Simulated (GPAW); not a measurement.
# CuCl2 (P4/mmm) in GPAW: a series of runs

Runs on CuCl2. Level: PBEsol. Tasks: relaxation of cell and atoms.

Program: GPAW 26.7.0. These are calculated values, not measurements. Logs are shortened: lines on timing, memory, paths and dates and some standing lists are left out, and cuts for length are marked. The log counts tension as positive stress, the text compression.

## (1) The crystal as given

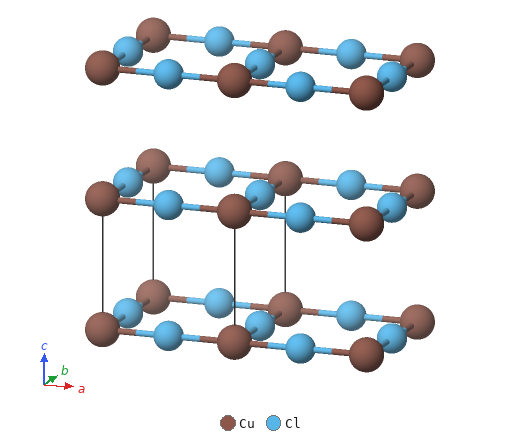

The structure, seen slightly off an axis (copper brown, chlorine blue).

Measurements of this composition are mostly on another form, of space group No. 12.

## (2) Relaxation of cell and atoms, PBEsol, target pressure 20 GPa, at which the enthalpy is minimised

File run.py:

```python
from ase import Atoms
from ase.filters import FrechetCellFilter
from ase.io import write
from ase.optimize import BFGS
from ase.units import GPa
from gpaw import GPAW, PW, setup_paths

setup_paths.insert(0, '.')

atoms = Atoms(['Cu', 'Cl', 'Cl'],
              cell=[[4.520648, 0.0, 0.0],
                    [0.0, 4.520648, 0.0],
                    [0.0, 0.0, 4.317712]],
              scaled_positions=[[0.0, 0.0, 0.0],
                                [0.0, 0.5, 0.0],
                                [0.5, 0.0, 0.0]],
              pbc=True)

calc = GPAW(mode=PW(600),
            xc='PBEsol',
            kpts={'size': (5, 5, 5), 'gamma': True},
            occupations={'name': 'fermi-dirac', 'width': 0.05},
            nbands=25,
            convergence={'density': 1e-05, 'forces': 0.0001},
            maxiter=150,
            txt='gpaw.txt')
atoms.calc = calc
opt = BFGS(FrechetCellFilter(atoms, scalar_pressure=20 * GPa), trajectory='relax.traj', logfile='-')
done = opt.run(fmax=0.02, steps=60)
calc.write('gs.gpw')
write('result.traj', atoms)
print('Converged:', done)
print('Cell:', atoms.cell.cellpar().round(4))
print('Volume:', round(atoms.get_volume(), 4))
print(atoms.get_scaled_positions().round(5))
```

Potentials or basis: PAW data sets generated in the run's folder for this functional, pw.

The run is started by

```sh
gpaw-setup -f PBEsol Cl Cu
OMP_NUM_THREADS=1 python run.py
```

gpaw.txt:

```text
__  _  _
 | _ |_)|_||  |
 |__||  | ||/\| - 26.7.0

Input parameters:
  mode=PW(ecut=600.0),
  convergence={'density': 1e-05, 'forces': 0.0001},
  kpts=MonkhorstPack(size=(5, 5, 5), gamma=True),
  maxiter=150,
  nbands=25,
  occupations=Occupations(name='fermi-dirac', width=0.05),
  xc=XC(name='PBEsol')

Diagonalizing LCAO Hamiltonian
Converting LCAO to pw mode
    .----------.
   /|          |
  / |          |
 *  |          |
 |  |          |
 |  .----------.
 | Cl         /
 |/          /
 Cu----Cl---*

Atoms  # Å, Bohr magnetons
|   | symbol |        x |        y |        z |    initial magnetic moments |
|---|--------|----------|----------|----------|-----------------------------|
| 0 |     Cu | 0.000000 | 0.000000 | 0.000000 | ( 0.0000,  0.0000,  0.0000) |
| 1 |     Cl | 0.000000 | 2.260324 | 0.000000 | ( 0.0000,  0.0000,  0.0000) |
| 2 |     Cl | 2.260324 | 0.000000 | 0.000000 | ( 0.0000,  0.0000,  0.0000) |

Unit cell  # Å
| periodic |        x |        y |        z |  lengths |    angles |
|----------|----------|----------|----------|----------|-----------|
|      yes | 4.520648 | 0.000000 | 0.000000 | 4.520648 | 90.000000 |
|      yes | 0.000000 | 4.520648 | 0.000000 | 4.520648 | 90.000000 |
|      yes | 0.000000 | 0.000000 | 4.317712 | 4.317712 | 90.000000 |

Number of symmetries: 16
Symmetry operations  # r_c * U_cc + t_c -> r_c
|    | kind |            matrix            |
|----|------|------------------------------|
|  0 |  E   |  1, 0, 0,  0, 1, 0,  0, 0, 1 |
|  1 |  σ   |  1, 0, 0,  0, 1, 0,  0, 0,-1 |
|  2 |  σ   |  1, 0, 0,  0,-1, 0,  0, 0, 1 |
|  3 |  C2  |  1, 0, 0,  0,-1, 0,  0, 0,-1 |
|  4 |  σ   |  0, 1, 0,  1, 0, 0,  0, 0, 1 |
|  5 |  C2  |  0, 1, 0,  1, 0, 0,  0, 0,-1 |
|  6 |  C4  |  0, 1, 0, -1, 0, 0,  0, 0, 1 |
|  7 |  S4  |  0, 1, 0, -1, 0, 0,  0, 0,-1 |
|  8 |  C4  |  0,-1, 0,  1, 0, 0,  0, 0, 1 |
[... 201 lines left out ...]
No gap
No difference between direct/indirect transitions

Stress tensor  # eV/Ang^3
|        x |        y |        z |
|----------|----------|----------|
| 0.012587 | 0.000000 | 0.000000 |
| 0.000000 | 0.012587 | 0.000000 |
| 0.000000 | 0.000000 | 0.000216 |

Forces  # eV/Ang
|       x |       y |       z |
|---------|---------|---------|
| 0.00000 | 0.00000 | 0.00000 |  # Cu   0
| 0.00000 | 0.00000 | 0.00000 |  # Cl   1
| 0.00000 | 0.00000 | 0.00000 |  # Cl   2

Interpolating wave functions to new cell
    .----------.
   /|          |
  / |          |
 *  |          |
 |  |          |
 |  .----------.
 | Cl         /
 |/          /
 Cu----Cl---*

Atoms  # Å, Bohr magnetons
|   | symbol |        x |        y |        z |    initial magnetic moments |
|---|--------|----------|----------|----------|-----------------------------|
| 0 |     Cu | 0.000000 | 0.000000 | 0.000000 | ( 0.0000,  0.0000,  0.0000) |
| 1 |     Cl | 0.000000 | 2.217236 | 0.000000 | ( 0.0000,  0.0000,  0.0000) |
| 2 |     Cl | 2.217236 | 0.000000 | 0.000000 | ( 0.0000,  0.0000,  0.0000) |

Unit cell  # Å
| periodic |        x |        y |        z |  lengths |    angles |
|----------|----------|----------|----------|----------|-----------|
|      yes | 4.434473 | 0.000000 | 0.000000 | 4.434473 | 90.000000 |
|      yes | 0.000000 | 4.434473 | 0.000000 | 4.434473 | 90.000000 |
|      yes | 0.000000 | 0.000000 | 4.242750 | 4.242750 | 90.000000 |

Number of symmetries: 16
Symmetry operations  # r_c * U_cc + t_c -> r_c
|    | kind |            matrix            |
|----|------|------------------------------|
|  0 |  E   |  1, 0, 0,  0, 1, 0,  0, 0, 1 |
|  1 |  σ   |  1, 0, 0,  0, 1, 0,  0, 0,-1 |
|  2 |  σ   |  1, 0, 0,  0,-1, 0,  0, 0, 1 |
|  3 |  C2  |  1, 0, 0,  0,-1, 0,  0, 0,-1 |
|  4 |  σ   |  0, 1, 0,  1, 0, 0,  0, 0, 1 |
|  5 |  C2  |  0, 1, 0,  1, 0, 0,  0, 0,-1 |
|  6 |  C4  |  0, 1, 0, -1, 0, 0,  0, 0, 1 |
|  7 |  S4  |  0, 1, 0, -1, 0, 0,  0, 0,-1 |
|  8 |  C4  |  0,-1, 0,  1, 0, 0,  0, 0, 1 |
[... 199 lines left out ...]
No gap
No difference between direct/indirect transitions

Stress tensor  # eV/Ang^3
|         x |         y |        z |
|-----------|-----------|----------|
| -0.008022 |  0.000000 | 0.000000 |
|  0.000000 | -0.008022 | 0.000000 |
|  0.000000 |  0.000000 | 0.000178 |

Forces  # eV/Ang
|       x |       y |       z |
|---------|---------|---------|
| 0.00000 | 0.00000 | 0.00000 |  # Cu   0
| 0.00000 | 0.00000 | 0.00000 |  # Cl   1
| 0.00000 | 0.00000 | 0.00000 |  # Cl   2

Interpolating wave functions to new cell
[... 4 lines left out ...]
Atoms  # Å, Bohr magnetons
|   | symbol |        x |         y |         z |    initial magnetic moments |
|---|--------|----------|-----------|-----------|-----------------------------|
| 0 |     Cu | 0.000000 |  0.000000 |  0.000000 | ( 0.0000,  0.0000,  0.0000) |
| 1 |     Cl | 0.000000 |  2.082701 | -0.000000 | ( 0.0000,  0.0000,  0.0000) |
| 2 |     Cl | 2.082701 | -0.000000 |  0.000000 | ( 0.0000,  0.0000,  0.0000) |

Unit cell  # Å
| periodic |        x |         y |        z |  lengths |    angles |
|----------|----------|-----------|----------|----------|-----------|
|      yes | 4.165401 | -0.000000 | 0.000000 | 4.165401 | 90.000000 |
|      yes | 0.000000 |  4.165401 | 0.000000 | 4.165401 | 90.000000 |
|      yes | 0.000000 | -0.000000 | 3.969122 | 3.969122 | 90.000000 |

Number of symmetries: 16
Symmetry operations  # r_c * U_cc + t_c -> r_c
|    | kind |            matrix            |
|----|------|------------------------------|
|  0 |  E   |  1, 0, 0,  0, 1, 0,  0, 0, 1 |
|  1 |  σ   |  1, 0, 0,  0, 1, 0,  0, 0,-1 |
|  2 |  σ   |  1, 0, 0,  0,-1, 0,  0, 0, 1 |
|  3 |  C2  |  1, 0, 0,  0,-1, 0,  0, 0,-1 |
|  4 |  σ   |  0, 1, 0,  1, 0, 0,  0, 0, 1 |
|  5 |  C2  |  0, 1, 0,  1, 0, 0,  0, 0,-1 |
|  6 |  C4  |  0, 1, 0, -1, 0, 0,  0, 0, 1 |
|  7 |  S4  |  0, 1, 0, -1, 0, 0,  0, 0,-1 |
|  8 |  C4  |  0,-1, 0,  1, 0, 0,  0, 0, 1 |
[... 202 lines left out ...]
Stress tensor  # eV/Ang^3
|         x |         y |         z |
|-----------|-----------|-----------|
| -0.128239 |  0.000000 |  0.000000 |
|  0.000000 | -0.128239 |  0.000000 |
|  0.000000 |  0.000000 | -0.000973 |

Forces  # eV/Ang
|        x |        y |       z |
|----------|----------|---------|
|  0.00000 |  0.00000 | 0.00000 |  # Cu   0
| -0.00000 |  0.00000 | 0.00000 |  # Cl   1
|  0.00000 | -0.00000 | 0.00000 |  # Cl   2

Interpolating wave functions to new cell
[... 4 lines left out ...]
Atoms  # Å, Bohr magnetons
|   | symbol |        x |         y |         z |    initial magnetic moments |
|---|--------|----------|-----------|-----------|-----------------------------|
| 0 |     Cu | 0.000000 |  0.000000 |  0.000000 | ( 0.0000,  0.0000,  0.0000) |
| 1 |     Cl | 0.000000 |  2.035535 | -0.000000 | ( 0.0000,  0.0000,  0.0000) |
| 2 |     Cl | 2.035535 | -0.000000 |  0.000000 | ( 0.0000,  0.0000,  0.0000) |

Unit cell  # Å
| periodic |        x |         y |         z |  lengths |    angles |
|----------|----------|-----------|-----------|----------|-----------|
|      yes | 4.071071 |  0.000000 |  0.000000 | 4.071071 | 90.000000 |
|      yes | 0.000000 |  4.071071 | -0.000000 | 4.071071 | 90.000000 |
|      yes | 0.000000 | -0.000000 |  3.801420 | 3.801420 | 90.000000 |

Number of symmetries: 16
Symmetry operations  # r_c * U_cc + t_c -> r_c
|    | kind |            matrix            |
|----|------|------------------------------|
|  0 |  E   |  1, 0, 0,  0, 1, 0,  0, 0, 1 |
|  1 |  σ   |  1, 0, 0,  0, 1, 0,  0, 0,-1 |
|  2 |  σ   |  1, 0, 0,  0,-1, 0,  0, 0, 1 |
|  3 |  C2  |  1, 0, 0,  0,-1, 0,  0, 0,-1 |
|  4 |  σ   |  0, 1, 0,  1, 0, 0,  0, 0, 1 |
|  5 |  C2  |  0, 1, 0,  1, 0, 0,  0, 0,-1 |
|  6 |  C4  |  0, 1, 0, -1, 0, 0,  0, 0, 1 |
|  7 |  S4  |  0, 1, 0, -1, 0, 0,  0, 0,-1 |
|  8 |  C4  |  0,-1, 0,  1, 0, 0,  0, 0, 1 |
[... 202 lines left out ...]
Stress tensor  # eV/Ang^3
|         x |         y |         z |
|-----------|-----------|-----------|
| -0.204969 |  0.000000 |  0.000000 |
|  0.000000 | -0.204969 |  0.000000 |
|  0.000000 |  0.000000 | -0.003471 |

Forces  # eV/Ang
|        x |        y |       z |
|----------|----------|---------|
| -0.00000 | -0.00000 | 0.00000 |  # Cu   0
| -0.00000 |  0.00000 | 0.00000 |  # Cl   1
|  0.00000 | -0.00000 | 0.00000 |  # Cl   2

Interpolating wave functions to new cell

         Cl
       Cu   Cl

Atoms  # Å, Bohr magnetons
|   | symbol |        x |        y |        z |    initial magnetic moments |
|---|--------|----------|----------|----------|-----------------------------|
| 0 |     Cu | 0.000000 | 0.000000 | 0.000000 | ( 0.0000,  0.0000,  0.0000) |
| 1 |     Cl | 0.000000 | 2.023216 | 0.000000 | ( 0.0000,  0.0000,  0.0000) |
| 2 |     Cl | 2.023216 | 0.000000 | 0.000000 | ( 0.0000,  0.0000,  0.0000) |

Unit cell  # Å
| periodic |        x |        y |         z |  lengths |    angles |
|----------|----------|----------|-----------|----------|-----------|
|      yes | 4.046433 | 0.000000 | -0.000000 | 4.046433 | 90.000000 |
|      yes | 0.000000 | 4.046433 |  0.000000 | 4.046433 | 90.000000 |
|      yes | 0.000000 | 0.000000 |  3.631860 | 3.631860 | 90.000000 |

Number of symmetries: 16
Symmetry operations  # r_c * U_cc + t_c -> r_c
|    | kind |            matrix            |
|----|------|------------------------------|
|  0 |  E   |  1, 0, 0,  0, 1, 0,  0, 0, 1 |
|  1 |  σ   |  1, 0, 0,  0, 1, 0,  0, 0,-1 |
|  2 |  σ   |  1, 0, 0,  0,-1, 0,  0, 0, 1 |
|  3 |  C2  |  1, 0, 0,  0,-1, 0,  0, 0,-1 |
|  4 |  σ   |  0, 1, 0,  1, 0, 0,  0, 0, 1 |
|  5 |  C2  |  0, 1, 0,  1, 0, 0,  0, 0,-1 |
|  6 |  C4  |  0, 1, 0, -1, 0, 0,  0, 0, 1 |
|  7 |  S4  |  0, 1, 0, -1, 0, 0,  0, 0,-1 |
|  8 |  C4  |  0,-1, 0,  1, 0, 0,  0, 0, 1 |
[... 449 lines left out ...]
Stress tensor  # eV/Ang^3
|         x |         y |         z |
|-----------|-----------|-----------|
| -0.257148 |  0.000000 |  0.000000 |
|  0.000000 | -0.257148 | -0.000000 |
|  0.000000 | -0.000000 | -0.024529 |

Forces  # eV/Ang
|       x |       y |       z |
|---------|---------|---------|
| 0.00000 | 0.00000 | 0.00000 |  # Cu   0
| 0.00000 | 0.00000 | 0.00000 |  # Cl   1
| 0.00000 | 0.00000 | 0.00000 |  # Cl   2

Interpolating wave functions to new cell
[... 233 lines left out ...]
Stress tensor  # eV/Ang^3
|         x |         y |         z |
|-----------|-----------|-----------|
| -0.256416 |  0.000000 |  0.000000 |
|  0.000000 | -0.256416 | -0.000000 |
|  0.000000 | -0.000000 | -0.055758 |

Forces  # eV/Ang
|       x |       y |       z |
|---------|---------|---------|
| 0.00000 | 0.00000 | 0.00000 |  # Cu   0
| 0.00000 | 0.00000 | 0.00000 |  # Cl   1
| 0.00000 | 0.00000 | 0.00000 |  # Cl   2

Interpolating wave functions to new cell
[... 482 lines left out ...]
Stress tensor  # eV/Ang^3
|         x |         y |         z |
|-----------|-----------|-----------|
| -0.224035 |  0.000000 |  0.000000 |
|  0.000000 | -0.224035 | -0.000000 |
|  0.000000 | -0.000000 | -0.089118 |

Forces  # eV/Ang
|       x |       y |       z |
|---------|---------|---------|
| 0.00000 | 0.00000 | 0.00000 |  # Cu   0
| 0.00000 | 0.00000 | 0.00000 |  # Cl   1
| 0.00000 | 0.00000 | 0.00000 |  # Cl   2

Interpolating wave functions to new cell
[... 1463 lines left out ...]
Stress tensor  # eV/Ang^3
|         x |         y |         z |
|-----------|-----------|-----------|
| -0.124812 |  0.000000 | -0.000000 |
|  0.000000 | -0.124812 | -0.000000 |
| -0.000000 | -0.000000 | -0.124712 |

Forces  # eV/Ang
|        x |        y |       z |
|----------|----------|---------|
|  0.00000 |  0.00000 | 0.00000 |  # Cu   0
| -0.00000 | -0.00000 | 0.00000 |  # Cl   1
|  0.00000 |  0.00000 | 0.00000 |  # Cl   2

# Writing to gs.gpw (mode='')
```

Wall time 3.2 min (1 thread of Arm Neoverse V2, shared host); peak memory 0.28 GiB.

Results:

```
Free energy                                            : -8.0592 eV
Relaxed volume                                         : 16.12 Å³/atom
Relaxed cell                                           : a = 4.404 Å, b = 4.404 Å, c = 2.493 Å, α = 90.00°, β = 90.00°, γ = 90.00°
Space group after relaxing (to 0.05 Å)                 : P4/mmm (No. 123)
Energy change on relaxing (the enthalpy is what falls) : +281.2 meV/atom
Ionic steps                                            : 15
Pressure after relaxing                                : 20.0 GPa
Band gap on the k mesh                                 : none (metal or under the smearing width)
```

The path:
| step | energy change (eV) | largest force (eV/Å) | pressure (GPa) | volume (Å³) |
| --- | --- | --- | --- | --- |
| 1 | 0.0000 | 0.0000 | -1.36 | 88.24 |
| 2 | -0.0077 | 0.0000 | 0.85 | 83.43 |
| 3 | 0.5556 | 0.0000 | 13.75 | 68.87 |
| 4 | 1.0628 | 0.0000 | 22.08 | 63.00 |
| 5 | 1.2470 | 0.0000 | 25.81 | 59.47 |
| 6 | 1.3347 | 0.0000 | 28.78 | 55.54 |
| 7 | 1.3547 | 0.0000 | 30.37 | 52.43 |
| 8 | 1.3168 | 0.0000 | 30.13 | 50.18 |
| 9 | 1.1957 | 0.0000 | 28.69 | 48.44 |
| 10 | 1.1730 | 0.0000 | 28.37 | 46.90 |
| 11 | 1.1468 | 0.0000 | 26.64 | 46.33 |
| 12 | 0.8502 | 0.0000 | 20.39 | 48.40 |
| 13 | 0.8328 | 0.0000 | 19.79 | 48.46 |
| 14 | 0.8493 | 0.0000 | 20.07 | 48.32 |
| 15 | 0.8437 | 0.0000 | 19.99 | 48.36 |

Final structure:
```cif
data_structure
_symmetry_space_group_name_H-M 'P 1'
_symmetry_Int_Tables_number 1
_cell_length_a 4.4043
_cell_length_b 4.4043
_cell_length_c 2.4932
_cell_angle_alpha 90.000
_cell_angle_beta 90.000
_cell_angle_gamma 90.000
_cell_volume 48.36
loop_
_atom_site_label
_atom_site_type_symbol
_atom_site_fract_x
_atom_site_fract_y
_atom_site_fract_z
_atom_site_occupancy
Cu1 Cu 0.00000 0.00000 0.00000 1
Cl1 Cl 0.00000 0.50000 0.00000 1
Cl2 Cl 0.50000 0.00000 0.00000 1
```

Caveat: with these Cu and Au data sets, volumes or pressures lay over 1.5 % or 2 GPa off other programs in two to four cells of ten; the grids may change between steps; the volume moved by over 15 % within the run, which can make the end points rough; this functional lacks dispersion, which binds the layers, so the pressure and a relaxed spacing across them are unreliable; an odd number of electrons without spin polarisation forces a metal; a magnetic or distorted state may lie lower; the run has no spin polarisation, which matters if the crystal is magnetic; semilocal functionals often make such compounds metallic where correlation or magnetic order opens a gap, which also shifts bond lengths.

(Continued in part 2 of 2.)
